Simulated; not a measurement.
# What a change does: single-point calculation on Pt

System: Pt (I4/mmm, 2 atoms in the cell).
Method of run 1: DFT, LDA, plane waves, PAW, spin-polarised.

The structure derives from a Materials Project entry. Text and figures count atoms from 1; the logs count them from 0 in places.

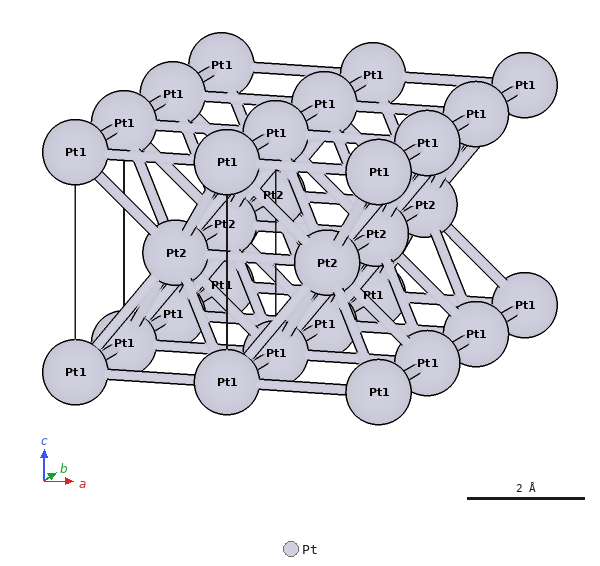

Fig. 1: The structure (ball-and-stick view of the reduced cell, repeated 2 × 3 × 1, seen slightly off an axis; atoms are numbered from 1 in the order of the input).

Input, run 1:
```yaml
crystal:
  lattice:
    - [3.8540230007, 0.0, 5.49986e-05]
    - [0.0, 3.8540230011, 0.0]
    - [-1.9269833735, 0.0, 1.9734956961]
  atoms:
    - { symbol: Pt, position: [0.0, 0.0, 0.0], spin: 1.0 }
    - { symbol: Pt, position: [0.5, 0.5, 0.0], spin: -2.0 }
basis:
  ecutwfc: 420
kpoints:
  mp_grid: { grid: [9, 9, 17] }
hamiltonian:
  xc: lda
scf:
  occupations: { method: gaussian, width: 0.1 }
output:
  forces: true
  eigenvalues: true
  stress: true
magnetization:
  spin_polarized: true
```

Command:
```bash
dft run input.yaml --threads 4 --pin off --max-ram 8192MiB --backend cpu --events-out ev --progress --plain --runs-dir out
```

Hardware: 4 threads of Intel Xeon @ 2.50GHz (Skylake/Cascade Lake), 192 GiB of memory available, shared host.

Output, shortened to warnings, some set-up lines, iterations and results (run 1):
```
Warning: 4 symmetry operations that the atoms keep within the bar at which the run's group was sought (crystal.symmetry.tolerance 1.0e-5, or twice it) were not taken beside the 4 unitary ones that the detection took (of a slab, those that keep its plane). If the more symmetric cell is meant, write the vectors of crystal.lattice to more decimals, or, with the positions in fractional coordinates, …
WARN: the starting moments were not kept: the SCF closed with an absolute magnetisation of 8.0e-7 μB, where they sum to 3 μB in size (2 sites). That is at most 0.1 of that sum. Measured as dr2_m measures the in/out step, that magnetisation stands 1.3e-13 eV from none, at or under the dr2_threshold of 1.0e-7 eV: it is no larger than a step whose dr2_m would equal this threshold. The system may …
Basis set: ecut = 420 eV, 577 PW (Γ)
Symmetry: 4 space group operations
k-points: 385 of 1377
Initial density: superposition of atomic densities (chi_scale 0.1, normalization cell)
[...]
SCF iter   1: F=—  HF=-24490.440823 eV  |F-HF|=—  |Δ(HF+E_count)|=         —  Δρ=7.20e-2 (↑7.20e-2 ↓6.12e-2)  dr2=1.84e0  dr2_m=7.34e-1  M=-0.393 μB ∫|m|=0.393 μB  β_m=0.30  …
SCF iter   2: F=—  HF=-24490.191306 eV  |F-HF|=—  |Δ(HF+E_count)|=   2.50e-1  Δρ=5.10e-2 (↑5.10e-2 ↓4.51e-2)  dr2=9.36e-1  dr2_m=3.82e-1  M=-0.296 μB ∫|m|=0.296 μB  β_m=0.65  …
SCF iter   3: F=—  HF=-24489.985122 eV  |F-HF|=—  |Δ(HF+E_count)|=   2.06e-1  Δρ=6.07e-3 (↑6.07e-3 ↓5.68e-3)  dr2=8.51e-3  dr2_m=4.42e-3  M=-0.024 μB ∫|m|=0.024 μB  β_m=0.82  …
SCF iter   4: F=—  HF=-24489.980956 eV  |F-HF|=—  |Δ(HF+E_count)|=   4.17e-3  Δρ=4.45e-4 (↑4.15e-4 ↓4.45e-4)  dr2=1.91e-4  dr2_m=2.98e-6  M=-0.002 μB ∫|m|=0.002 μB  β_m=0.88  …
SCF iter   5: F=—  HF=-24489.980835 eV  |F-HF|=—  |Δ(HF+E_count)|=   1.21e-4  Δρ=1.71e-4 (↑1.71e-4 ↓1.68e-4)  dr2=2.14e-5  dr2_m=2.76e-7  M=-0.000 μB ∫|m|=0.000 μB  β_m=0.94  …
SCF iter   6: F=—  HF=-24489.980854 eV  |F-HF|=—  |Δ(HF+E_count)|=   1.88e-5  Δρ=4.75e-5 (↑4.75e-5 ↓4.42e-5)  dr2=1.73e-6  dr2_m=1.14e-8  M=-0.000 μB ∫|m|=0.000 μB  β_m=0.97  …
SCF iter   7: F=—  HF=-24489.980854 eV  |F-HF|=—  |Δ(HF+E_count)|=   2.26e-7  Δρ=1.20e-5 (↑1.13e-5 ↓1.20e-5)  dr2=1.68e-7  dr2_m=1.01e-9  M=-0.000 μB ∫|m|=0.000 μB  β_m=0.99  …
SCF iter   8: F=—  HF=-24489.980854 eV  |F-HF|=—  |Δ(HF+E_count)|=   1.42e-8  Δρ=3.32e-6 (↑3.11e-6 ↓3.32e-6)  dr2=7.58e-9  dr2_m=3.47e-11  M=-0.000 μB ∫|m|=0.000 μB  β_m=0.99 …
SCF iter   9: F=-24489.980854 eV  HF=-24489.980854 eV  |F-HF|=3.08e-9  |Δ(HF+E_count)|=   5.67e-9  Δρ=1.42e-6 (↑1.42e-6 ↓1.40e-6)  dr2=3.41e-9  dr2_m=2.84e-13  M=0.000 μB …
SCF 1 converged in 9 iterations: F = -24489.980854 eV  dr2 = 3.41e-9
WARN: the starting moments were not kept: the SCF closed with an absolute magnetisation of 8.0e-7 μB, where they sum to 3 μB in size (2 sites). That is at most 0.1 of that sum. Measured as dr2_m measures the in/out step, that magnetisation stands 1.3e-13 eV from none, at or under the dr2_threshold …
SCF converged after 9 iterations
Magnetization: 0.0000 μB (18.0000 up, 18.0000 down)
Absolute magnetization: 0.0000 μB (∫|ρ↑−ρ↓|, with the PAW one-centre terms)
Spin contamination: 0.0000 ħ² per cell (⟨S²⟩ above its minimum at these occupations)
Per-site moments (μB) at R_I (Å): [(4.098000309653368e-7, 1.1241473920561753), (3.005027951167302e-7, 1.1241473920561753)]
Free energy (F): -24489.980854 eV
Harris-Foulkes:  -24489.980854 eV  (|F-HF|=3.08e-9)
Internal energy: -24489.963225 eV  (E = F + TS)
E sigma→0 (E₀):  -24489.972039 eV
Entropy (-TS):   -0.017629 eV (-8.815 meV/atom)
Fermi energy:    23.935028 eV
--- Per-component energies (eV) ---
  E_band       = -243.519796
  E_kinetic    = 1279.261477
  E_local      = -2860.934177  (includes V_loc(G=0)·N_el)
  E_nonlocal   = 413.737304
  E_hartree    = 1060.704086
  E_xc         = -522.053462
  E_vxc        = -607.142227  (∫ρ·V_xc dr)
  E_paw        = -18355.409186  (= ΣΔE_a)
  E_vpaw       = -589.851484  (= ΣTr[D̂ρ^β])
[...]
```

For run 2 the input was changed thus:
```diff
-    - { symbol: Pt, position: [0.0, 0.0, 0.0], spin: 1.0 }
-    - { symbol: Pt, position: [0.5, 0.5, 0.0], spin: -2.0 }
+    - { symbol: Pt, position: [0.0, 0.0, 0.0] }
+    - { symbol: Pt, position: [0.5, 0.5, 0.0] }
-magnetization:
-  spin_polarized: true
```

What does this change do to the results?

The energy is the same within 0.01 meV per atom. The SCF takes 6 iterations against 9. On the same kind of shared host run 2 took about 0.15 times as long. The two runs start from different initial densities, which also moves the count.

Output, shortened to warnings, some set-up lines, iterations and results (run 2):
```
Warning: 8 symmetry operations that the atoms keep within the bar at which the run's group was sought (crystal.symmetry.tolerance 1.0e-5, or twice it) were not taken beside the 8 unitary ones that the detection took (of a slab, those that keep its plane). If the more symmetric cell is meant, write the vectors of crystal.lattice to more decimals, or, with the positions in fractional coordinates, …
Basis set: ecut = 420 eV, 577 PW (Γ)
Symmetry: 8 space group operations
k-points: 385 of 1377
Initial density: superposition of atomic densities (neutral atoms: chi_scale 0, normalization atom), corrected by the library's trained network
[...]
SCF iter   1: F=—  HF=-24489.980946 eV  |F-HF|=—  |Δ(HF+E_count)|=         —  Δρ=6.74e-3  dr2=5.52e-3  ethr=1.77e-3  ⟨swp⟩=5.0  Hψ=33732  notcnv=0
SCF iter   2: F=—  HF=-24489.981192 eV  |F-HF|=—  |Δ(HF+E_count)|=   2.46e-4  Δρ=3.54e-3  dr2=1.35e-3  ethr=1.53e-5  ⟨swp⟩=2.0  Hψ=14321  notcnv=0
SCF iter   3: F=—  HF=-24489.980853 eV  |F-HF|=—  |Δ(HF+E_count)|=   3.39e-4  Δρ=2.45e-4  dr2=4.39e-6  ethr=3.76e-6  ⟨swp⟩=2.0  Hψ=11875  notcnv=0
SCF iter   4: F=—  HF=-24489.980854 eV  |F-HF|=—  |Δ(HF+E_count)|=   7.80e-7  Δρ=3.62e-5  dr2=1.23e-7  ethr=1.22e-8  ⟨swp⟩=2.2  Hψ=13991  notcnv=0
SCF iter   5: F=-24489.980854 eV  HF=-24489.980854 eV  |F-HF|=2.24e-9  |Δ(HF+E_count)|=   1.77e-8  Δρ=6.70e-6  dr2=8.28e-9  ethr=3.41e-10  ⟨swp⟩=1.9  Hψ=12407  notcnv=0
SCF iter   6: F=-24489.980854 eV  HF=-24489.980854 eV  |F-HF|=0.00e0  |Δ(HF+E_count)|=  3.35e-10  Δρ=1.43e-6  dr2=2.79e-10  ethr=2.30e-11  ⟨swp⟩=2.0  Hψ=26583  notcnv=0
SCF 1 converged in 6 iterations: F = -24489.980854 eV  dr2 = 2.79e-10
SCF converged after 6 iterations
Free energy (F): -24489.980854 eV
Harris-Foulkes:  -24489.980854 eV  (|F-HF|=0.00e0)
Internal energy: -24489.963225 eV  (E = F + TS)
E sigma→0 (E₀):  -24489.972039 eV
Entropy (-TS):   -0.017629 eV (-8.815 meV/atom)
Fermi energy:    23.935019 eV
--- Per-component energies (eV) ---
  E_band       = -243.520115
  E_kinetic    = 1279.261647
  E_local      = -2860.934943  (includes V_loc(G=0)·N_el)
  E_nonlocal   = 413.737527
  E_hartree    = 1060.704577
  E_xc         = -522.053462
  E_vxc        = -607.142226  (∫ρ·V_xc dr)
  E_paw        = -18355.409304  (= ΣΔE_a)
  E_vpaw       = -589.851466  (= ΣTr[D̂ρ^β])
  E_aug_tail   = 0.000334  (compensation charges beyond the density's cutoff)
  E_ewald      = -5506.197340
  E_core_change = 0.927739  (= ΣΔE_core)
  E_smearing   = -0.017629  (= −TS)
  E_closure    = -0.000000  (closes the sum)
  Σ components = -24489.980854   (vs F -24489.980854, Δ=0.00e0)
--- Forces (eV/Å), atoms counted from 1 ---
  atom   1  Pt     0.00000000    -0.00000000     0.00000000
  atom   2  Pt    -0.00000000    -0.00000000     0.00000000
  max |Σ_I F_I| component: 5.05e-29 eV/Å
--- Stress (GPa, compression-positive) ---
        3.498408      -0.000000       0.001946
       -0.000000       3.159515      -0.000000
        0.001946      -0.000000      -0.002663
  P = ⅓ Tr σ = 2.2184 GPa (22.184 kbar)
```

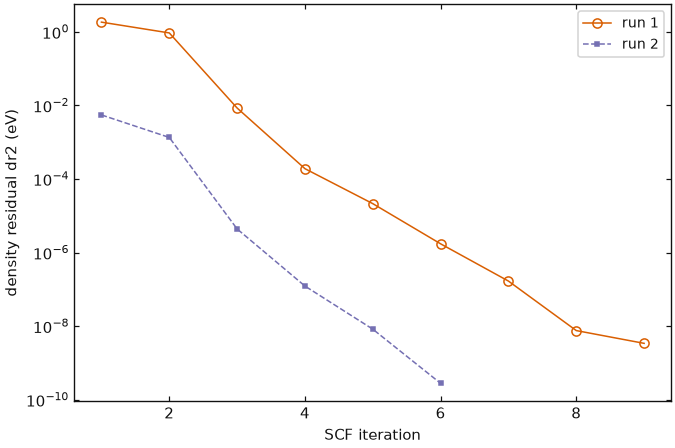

Fig. 2: Convergence of the two runs: density residual dr2 against the SCF iteration. Run 1 takes 9 iterations in all, and run 2 takes 6.

The two runs side by side:

```tsv
quantity	run 1	run 2
outcome	converged	converged
free energy per atom (eV)	−12244.9904	−12244.9904
energy per atom, smearing taken to zero (eV)	−12244.9860	−12244.9860
gap on the mesh (eV)	0.00	0.00
net moment of the cell (μB)	0.00	–
absolute moment of the cell (μB)	0.00	–
pressure (GPa)	2.22	2.22
largest force (eV/Å)	0.000	0.000
SCF iterations	9	6
irreducible k-points	385	385
plane waves at Γ	577	577
wall time (shared host)	37 s	5.8 s
```

For both runs: Spin–orbit coupling is left out, which matters for Pt. For run 1: Warnings: near-symmetries of the structure were not used; starting moments were lost or changed. For run 2: Warnings: near-symmetries of the structure were not used.
